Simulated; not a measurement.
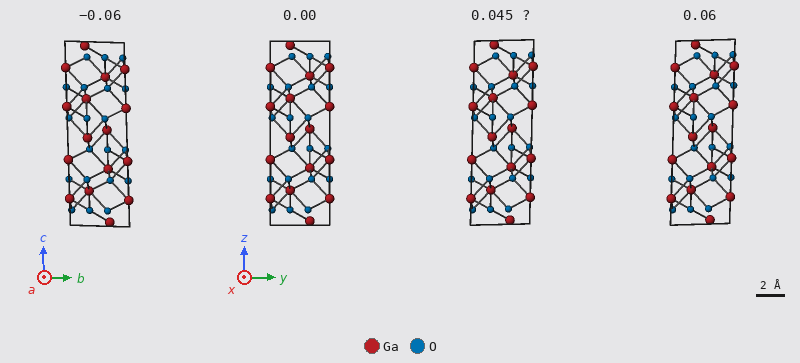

Energy scan for a crystal of Ga₂O₃ (R-3c), in which the cell is strained in shear in the yz plane, with the atoms kept at their fractional coordinates. x, y and z are the Cartesian axes of the input. Style: ball-and-stick. Shown: the conventional cell (3 times the calculation's cell), repeated 1 × 1 × 1 with one cell outlined, along the a axis. Lengths and directions refer to the drawn axes.

Computed with an electronic-structure code, DFT PBE, scalar-relativistic, plane waves, PAW. (plane-wave cutoff 420 eV; k-point mesh 6 × 6 × 6; occupations gaussian; smearing width 0.05 eV; no spin polarisation). Energies (free energies at the smearing named) are counted from the relaxed crystal.

| engineering shear strain | ΔE (meV/atom) |
| --- | --- |
| −0.0600 | 10.2 |
| −0.0450 | 5.7 |
| −0.0300 | 2.5 |
| −0.0150 | 0.6 |
| 0.0000 | 0.0 |
| 0.0150 | 0.6 |
| 0.0300 | 2.5 |
| 0.0450 | ? |
| 0.0525 | 7.6 |
| 0.0600 | 9.9 |

One row is withheld. What is its energy?

A straight line between the two neighbours gives 5.9 meV/atom. A cubic through the four nearest rows (0.0150, 0.0300, 0.0525, 0.0600) gives, with Lagrange weights, (−0.0667)(0.6) + (0.3333)(2.5) + (1.0667)(7.6) + (−0.3333)(9.9) = 5.6 meV/atom. The calculation gives 5.6 meV/atom, so the cubic is right to the digits shown and the straight line 0.3 meV/atom too high, as the curve bends upwards here.

The whole profile:

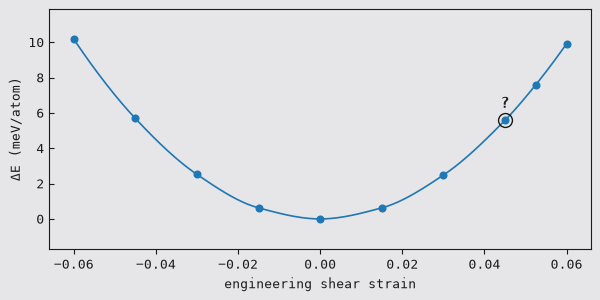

Timing: 10 of the runs behind this (PBE single point; inputs of 10 atoms) needed 6.6 to 24 s of wall time each (median 22 s), on 2 threads of Arm Neoverse V2 or Intel Xeon at 2.5 GHz (Skylake/Cascade Lake). Launch command: `dft run input.yaml --threads 2 --pin off --max-ram 5120MiB --backend cpu --events-out ev --progress --plain --runs-dir out`. The hosts were shared, so the times are rough. The program was a development build.
